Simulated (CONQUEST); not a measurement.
Converge calculation of InP

System: InP (P1, 4 atoms in the cell).
Method: Kohn-Sham DFT of a periodic cell, LDA, PseudoDojo NC LDA, no spin polarisation (CONQUEST 1.3).

The structure derives from an entry of the Crystallography Open Database. It belongs to a series of runs on one base structure; here: multisite_range = 10.

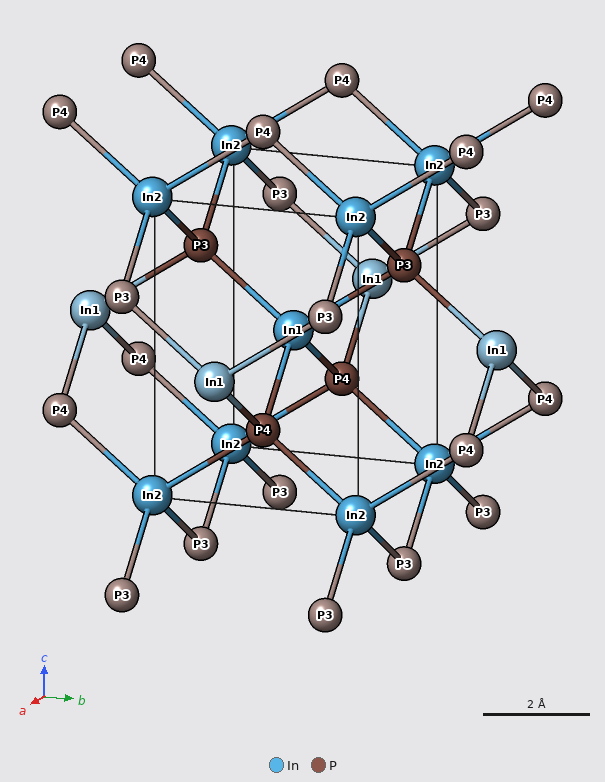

Figure 1. The structure as given in the input (ball-and-stick view of the cell of the calculation, seen slightly off an axis; neighbours outside the cell are drawn fainter; atoms are numbered from 1 in the order of the input).

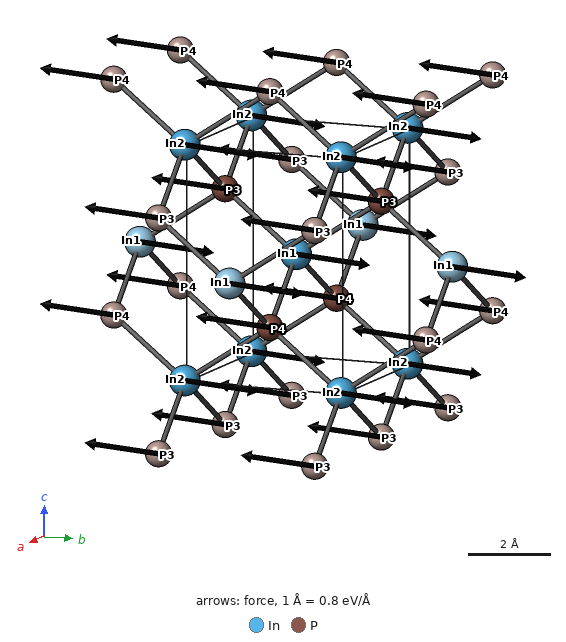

Figure 2. Forces on the atoms as black arrows (ball-and-stick view of the cell of the calculation, seen slightly off an axis; neighbours outside the cell are drawn fainter; atoms are numbered from 1 in the order of the input). The largest act on P3, P4 (1.46 eV/Å); In1, In2 (1.46 eV/Å). The geometry is not a stationary point of this energy.

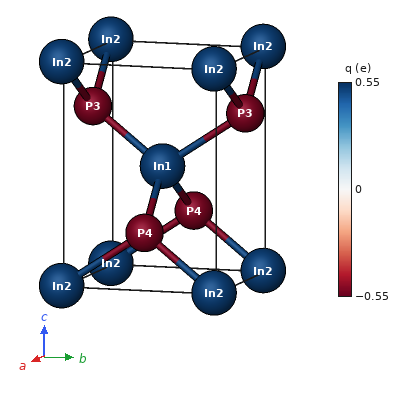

Figure 3. Mulliken charges, as the colour of each atom (ball-and-stick view of the cell of the calculation, seen slightly off an axis; atoms are numbered from 1 in the order of the input). By element: In +0.52 and P −0.52 e.

The input that produced these results follows, with the program's output.

## Input file
```
IO.Title InP
IO.Coordinates coords.dat
IO.FractionalAtomicCoords T
IO.Iprint 2
IO.Iprint_init 1
General.NumberOfSpecies 2
General.PseudopotentialType hamann
AtomMove.TypeOfRun static
AtomMove.FullStress T
Grid.GridCutoff 120
DM.SolutionMethod diagon
Diag.MPMesh T
Diag.GammaCentred T
Diag.MPMeshX 5
Diag.MPMeshY 5
Diag.MPMeshZ 4
Diag.kT 0.00183747
minE.SCTolerance 1e-6
Basis.MultisiteSF T
Multisite.LFD T
Multisite.Smear T
SC.MaxIters 100
IO.AtomChargeOutput T
%block ChemicalSpeciesLabel
1 114.820 In
2 30.970 P
%endblock
%block In
Atom.NumberOfSupports 9
Atom.MultisiteRange 10
Atom.LFDRange 10
%endblock
%block P
Atom.NumberOfSupports 4
Atom.MultisiteRange 10
Atom.LFDRange 10
%endblock
```

Run as:
```bash
OMP_NUM_THREADS=1 Conquest
```

## What the program printed
```
Simulation cell dimensions:     7.8317 a0 x     7.8317 a0 x    11.0757 a0

      Atomic coordinates (a0)
         Atom         X         Y         Z  Species
            1    3.8698    3.7979    5.5855        1
            2    7.7856    7.7137    0.0476        1
            3    3.7483    0.1841    8.3690        2
            4    7.6641    4.0999    2.8311        2

         Monkhorst-Pack mesh:   5 x   5 x   4 gamma-centred
        This calculation includes non-local pseudopotentials,
         with a maximum core radius of      8.31263461

    Job title: InP
    Job to be run: static calculation

    Ground state search:
      Support functions represented with PAO basis
      Multi-site SFs used with local filter diagonalisation
      Non-spin-polarised electrons
      Solving for the K matrix using diagonalisation
      Using Fermi-Dirac smearing

    Integration grid size:     40 x   40 x   60

    Integration grid spacing:  0.196 a0 x 0.196 a0 x 0.185 a0

    Number of species:  2
    --------------------------------------------------------
    |   #  mass (au)  Charge (e)  SF Rad (a0)  NSF  Label  |
    --------------------------------------------------------
    |   1    114.820      13.000       18.313    9  In     |
    |   2     30.970       5.000       16.725    4  P      |
    --------------------------------------------------------

          PAOs are contracted to multi-site support functions
          SCF tolerance:                 0.00000100
          SCF iterations:               100

    LibXC version:  6. 2. 2
    Using the LDA functional Slater exchange
    Using the LDA functional Perdew & Wang

           radial cut-off to be used is taken to be max PAO cut-off radius for this species:    8.312635

           greatest ang. mom. for making density from PAOs:  2

           radial cut-off to be used is taken to be max PAO cut-off radius for this species:    6.725484

           greatest ang. mom. for making density from PAOs:  2
    Minimum blocs/proc is     1500. Maximum blocs/proc is     1500
    set_atom_dens: In set_atomic_density, electrons :      36.000000000000
 matrix_size & matrix_size_padH =           26          26
    Init_SFcoeff: Time for making initial multi-site SF coeffficients:         439.09707700 ms

    Screened ion int: energy:    -110.964513639591 Ha

    new_SC_potl: Starting.  Tolerance:  0.10000E-05

    PulayMixSC: Starting Pulay mixing, A_up =  0.500 A_dn =  0.500
    PulayMixSC: Spin non-polarised calculation.
    Init_SFcoeff: Time for making initial multi-site SF coeffficients:         444.70701100 ms
          Harris-Foulkes Energy            :      -146.430068105320004 Ha
          GroundState Energy (E-(1/2)TS)   :      -146.430068224306154 Ha
          Free Energy (E-TS)               :      -146.430068343292334 Ha
          DFT Total Energy                 :      -146.354619935396016 Ha
          Total number of electrons        :        36.000000000000000
    PulayMixSC: Pulay iteration     1 residual:              0.28976E-02
    Init_SFcoeff: Time for making initial multi-site SF coeffficients:         441.28596400 ms
          Harris-Foulkes Energy            :      -146.396663096248631 Ha
          GroundState Energy (E-(1/2)TS)   :      -146.396675596843266 Ha
          Free Energy (E-TS)               :      -146.396688097437902 Ha
          DFT Total Energy                 :      -146.394280828472290 Ha
          Total number of electrons        :        36.000030815714474
    PulayMixSC: Pulay iteration     2 residual:              0.97917E-03
    Init_SFcoeff: Time for making initial multi-site SF coeffficients:         438.05227100 ms
          Harris-Foulkes Energy            :      -146.395388127568708 Ha
          GroundState Energy (E-(1/2)TS)   :      -146.395396440578821 Ha
          Free Energy (E-TS)               :      -146.395404753588963 Ha
          DFT Total Energy                 :      -146.395199435146253 Ha
          Total number of electrons        :        36.000045606061732
    PulayMixSC: Pulay iteration     3 residual:              0.42972E-03
    Init_SFcoeff: Time for making initial multi-site SF coeffficients:         446.58557200 ms
          Harris-Foulkes Energy            :      -146.395214291803995 Ha
          GroundState Energy (E-(1/2)TS)   :      -146.395223495763560 Ha
          Free Energy (E-TS)               :      -146.395232699723152 Ha
          DFT Total Energy                 :      -146.395210438172228 Ha
          Total number of electrons        :        36.000060480231639
    PulayMixSC: Pulay iteration     4 residual:              0.47652E-04
    Init_SFcoeff: Time for making initial multi-site SF coeffficients:         436.90517800 ms
          Harris-Foulkes Energy            :      -146.395210035595113 Ha
          GroundState Energy (E-(1/2)TS)   :      -146.395219243304751 Ha
          Free Energy (E-TS)               :      -146.395228451014390 Ha
          DFT Total Energy                 :      -146.395209987572628 Ha
          Total number of electrons        :        36.000060393897414
    PulayMixSC: Pulay iteration     5 residual:              0.51601E-05
    Init_SFcoeff: Time for making initial multi-site SF coeffficients:         437.69956700 ms
          Harris-Foulkes Energy            :      -146.395210221473803 Ha
          GroundState Energy (E-(1/2)TS)   :      -146.395219437002169 Ha
          Free Energy (E-TS)               :      -146.395228652530534 Ha
          DFT Total Energy                 :      -146.395210218221280 Ha
          Total number of electrons        :        36.000060070951548
    PulayMixSC: Pulay iteration     6 residual:              0.81633E-06
    PulayMixSC: Reached SCF tolerance of  0.81633E-06 after      6 iterations
      | Number of electrons      =        36.000060
      |* band energy as 2Tr[K.H] =       -20.305921037574585 Ha
      |  screened ion-ion energy =      -110.964513639590919 Ha
      |  Ha correction           =         0.862518581074074 Ha
      |  XC correction           =       -15.987292753451863 Ha
      | GS Energy as E-(1/2)TS   =      -146.395219437002169 Ha
      | Free Energy as E-TS      =      -146.395228652530534 Ha
      |* Harris-Foulkes energy   =      -146.395210221473803 Ha
      |* DFT total energy        =      -146.395210218221280 Ha
      |  estimated accuracy      =        -0.000000003252524 Ha

    force: Forces on atoms (Ha/a0)
    force:  Atom   X              Y              Z
    force:     1  -0.0104058427   0.0261460844  -0.0042018514
    force:     2  -0.0104058427   0.0261460844  -0.0042018514
    force:     3   0.0103802710  -0.0261958905   0.0041610671
    force:     4   0.0103802710  -0.0261958905   0.0041610671

    force: Maximum force :        0.02619589(Ha/a0) on atom         3 in y direction
    force: Force Residual:        0.02846791 Ha/a0
    force: Total stress:          0.45948332    -0.38142628     1.72389139 GPa
                            -0.38151986    -0.67735484     4.27896260
                             1.72426193     4.27896106    -0.39221546
    force: Average pressure:      0.20336233 GPa

    force: Finished force
    get_E_and_F: Change in energy during last step of electronic optimisation: -0.18588E-06

    BIBLIOGRAPHY: Please consider citing the following references in the conquest.bib file

    CONQUEST:         Bowler2002pt, Miyazaki2004, Nakata2020
    Basis:            Bowler2019, Nakata2014, Nakata2015
    DM:               Bowler:2006xr
    Pseudopotentials: Hamann2013, Bowler2019
    XC references from LibXC:
      P. A. M. Dirac.,  Math. Proc. Cambridge Philos. Soc. 26, 376 (1930)
```

## File coords.dat
```
    7.8316918409     0.0000000000     0.0000000000
    0.0000000000     7.8316918409     0.0000000000
    0.0000000000     0.0000000000    11.0756848164
4
  0.4941205000   0.4849395000   0.5042995000 1 T T T
  0.9941205000   0.9849395000   0.0042995000 1 T T T
  0.4786015000   0.0235055000   0.7556185000 2 T T T
  0.9786015000   0.5235055000   0.2556185000 2 T T T
```

## Summary

- outcome: converged
- space group (tolerance 0.01 Å): P1 (1)
- electrons treated: 36
- free energy: −3983.6171 eV
- Fermi energy of the self-consistent step: −4.848 eV
- gap on the k-point mesh: 0.26 eV
- pressure: 0.20 GPa
- largest force (length of the vector): 1.465 eV/Å
- hardware: 1 thread of Intel Xeon (Sapphire Rapids), 16 GiB of memory available, shared host
- wall time: 49 s
- peak memory: 0.8 GiB
